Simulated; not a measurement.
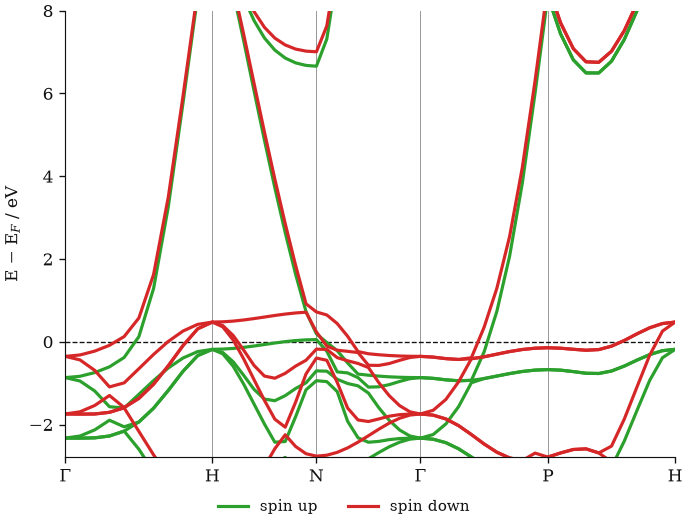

Band structure. Energies are counted from the Fermi level.

System: bcc Ni, space group Im-3m, 1 atom in the primitive cell.

```cif
data_structure
_symmetry_space_group_name_H-M 'Im-3m'
_symmetry_Int_Tables_number 229
_cell_length_a 2.7674
_cell_length_b 2.7674
_cell_length_c 2.7674
_cell_angle_alpha 90.000
_cell_angle_beta 90.000
_cell_angle_gamma 90.000
_cell_volume 21.19
loop_
_atom_site_label
_atom_site_type_symbol
_atom_site_symmetry_multiplicity
_atom_site_Wyckoff_symbol
_atom_site_fract_x
_atom_site_fract_y
_atom_site_fract_z
_atom_site_occupancy
Ni1 Ni 2 a 0.00000 0.00000 0.00000 1
```

LDA, all-electron LAPW, collinear spin, ferromagnetic start, no spin-orbit coupling, 13×13×13 k mesh, Fermi-Dirac smearing of 0.05 eV.

> Metal, semiconductor or insulator?

A metal: bands cross the Fermi level along this path.

> On which lines of the path do bands cross the Fermi level?

Bands cross the Fermi level on every line of the path.

The run ends ferromagnetic, with 0.55 μB a cell. The k mesh is thin for a metal, so its Fermi level is uncertain. The cell is at −10 GPa in this functional. This isn't the form of Ni at room conditions, which is fcc. Bands are joined in order of energy, so crossings between the computed points show as kinks or gaps.

The LDA band structure behind this took 7 s on 2 threads of Arm Neoverse V2, with a peak memory of 0.34 GiB. Launch command: `dft run input.yaml --threads 2 --pin off --max-ram 6144MiB --backend cpu --events-out ev --progress --plain --runs-dir out`. The host was shared, so the time is rough. The program was a development build.
